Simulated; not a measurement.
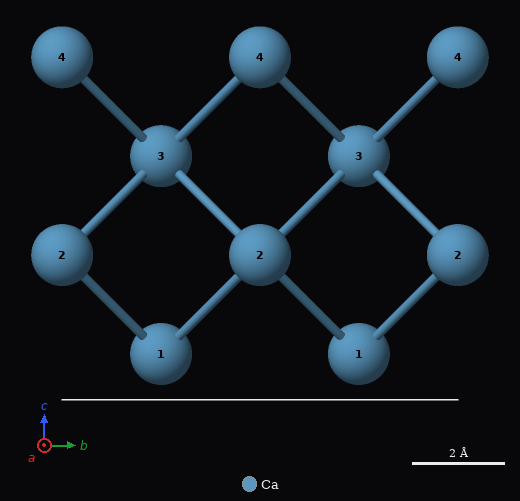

A slab of composition Ca (cut from the Im-3m phase), before the constrained relaxation. The picture is a ball-and-stick view of the 2 × 2 repeat of the cell, outlined in the plane, without the vacuum, seen along the a axis.

Case: clean slab, lower half held. The slab is the (1 0 0) face of Ca. 2 atoms are held fixed.

Level of theory: DFT PBEsol, scalar-relativistic, plane waves, PAW.

Input file:
```yaml
crystal:
  lattice:
    - [4.3230137468, 0.0, 0.0]
    - [0.0, 4.3230137468, 0.0]
    - [0.0, 0.0, 23.4845206202]
  atoms:
    - { symbol: Ca, position: [0.5, 0.5, 0.3619405368] }
    - { symbol: Ca, position: [0.0, 0.0, 0.4539801789] }
    - { symbol: Ca, position: [0.5, 0.5, 0.5460198211] }
    - { symbol: Ca, position: [0.0, 0.0, 0.6380594632] }
basis:
  ecutwfc: 420
kpoints:
  mp_grid: { grid: [7, 7, 1] }
hamiltonian:
  xc: pbesol
scf:
  occupations: { method: gaussian, width: 0.1 }
output:
  forces: true
  eigenvalues: true
relax:
  adjacent_minimum: "off"
  f_tol: 0.03
  max_steps: 70
  constraints: [{ sites: [0, 1] }]
efield:
  axis: 3
  dipole_correction: true
```

Question: Predict the outcome.

Answer: The energy falls by 4.3 meV per cell of the calculation in 2 geometry steps. Largest force component left free by the constraints: 0.13 eV/Å at the start, 0.0066 eV/Å at the end. The atom that moves furthest is Ca3 (0.078 Å along the normal (−c)). The lattice vectors keep their values. Some distances before and after: Ca2–Ca3 3.744 → 3.699 Å, Ca3–Ca4 3.744 → 3.773 Å.

Step by step:

```json
{"step": "0", "E − E(0), meV/atom": "0.00", "largest force component, eV/Å": "0.1274"}
{"step": "1", "E − E(0), meV/atom": "-0.83", "largest force component, eV/Å": "0.0564"}
{"step": "2", "E − E(0), meV/atom": "-1.07", "largest force component, eV/Å": "0.0066"}
```

The end point in the same view:

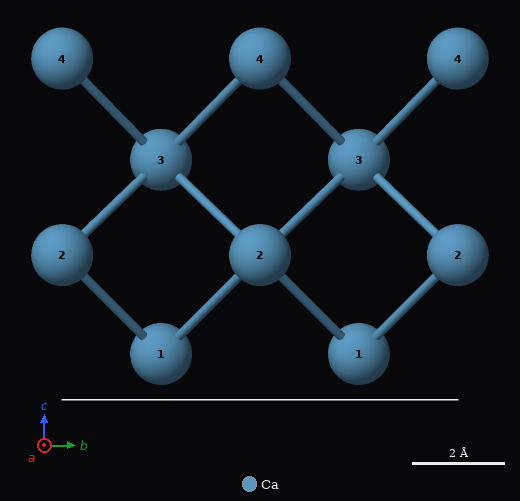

Run time: a run of the PBEsol relaxation behind this (4 atoms in its input) took 23 s of wall time on one thread (processor not recorded). The program was a development build.
